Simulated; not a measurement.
Structure data:

```
Rb Sb Cl
1.0
    10.18731    0.00000    0.00000
     0.00000   10.18731    0.00000
     0.00000    0.00000   10.18731
Rb Sb Cl
8 4 24
Direct
  0.25000 0.25000 0.75000
  0.25000 0.75000 0.75000
  0.25000 0.75000 0.25000
  0.25000 0.25000 0.25000
  0.75000 0.25000 0.25000
  0.75000 0.75000 0.25000
  0.75000 0.75000 0.75000
  0.75000 0.25000 0.75000
  0.00000 0.00000 0.00000
  0.00000 0.50000 0.50000
  0.50000 0.00000 0.50000
  0.50000 0.50000 0.00000
  0.24856 0.00000 0.00000
  0.50000 0.00000 0.74856
  0.75144 0.00000 0.00000
  0.50000 0.74856 0.00000
  0.50000 0.25144 0.00000
  0.00000 0.00000 0.75144
  0.24856 0.50000 0.50000
  0.50000 0.50000 0.24856
  0.75144 0.50000 0.50000
  0.50000 0.24856 0.50000
  0.50000 0.75144 0.50000
  0.00000 0.50000 0.25144
  0.74856 0.00000 0.50000
  0.00000 0.00000 0.24856
  0.25144 0.00000 0.50000
  0.00000 0.74856 0.50000
  0.00000 0.25144 0.50000
  0.50000 0.00000 0.25144
  0.74856 0.50000 0.00000
  0.00000 0.50000 0.74856
  0.25144 0.50000 0.00000
  0.00000 0.24856 0.00000
  0.00000 0.75144 0.00000
  0.50000 0.50000 0.75144
```

### Work out the structure from the coordinates.

The material is Rb$_{2}$SbCl$_{6}$. Its lattice is face-centred cubic, its space group Fm-3m (No. 225). Cell content: 8 Rb, 4 Sb, 24 Cl, that is 4 formula units. Rb is linked to twelve Cl in a cuboctahedral arrangement at 3.60 Å. Around each Sb lie six Cl in an octahedral arrangement at 2.53 Å. Cl sits among four Rb and one Sb in a distorted square pyramidal arrangement (3.60 Å to Rb, 2.53 Å to Sb). With all bonds counted the structure is a three-dimensional framework. Leaving out the bonds to Rb, what remains is separate SbCl6 groups.

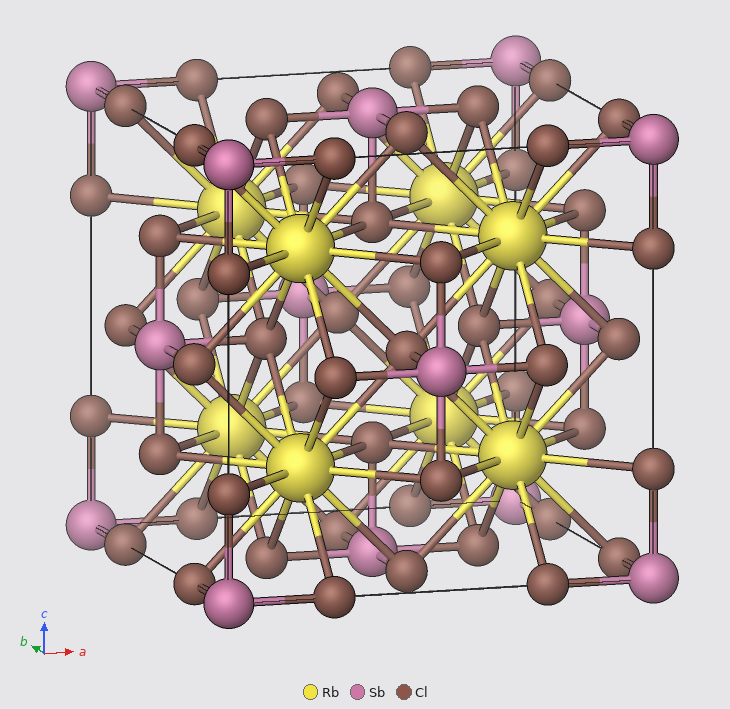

This ball-and-stick model is shown slightly off an axis. The edges of the conventional unit cell are marked. Colours: rubidium yellow, antimony pink, chlorine brown.

Provenance: a structure based on an entry of the Materials Project. The geometry comes from a coarse first relaxation with DFT PBE+D3(BJ), scalar-relativistic, plane waves, PAW.

Run time: the PBE+D3(BJ) cell relaxation behind this (9 atoms in its input) took 27 s of wall time on 2 threads of Arm Neoverse V1, with a peak memory of 0.62 GiB. Command: `dft run input.yaml --threads 2 --pin off --max-ram 5120MiB --backend cpu --events-out ev --progress --plain --runs-dir out`. The host was shared, and the program was a development build.
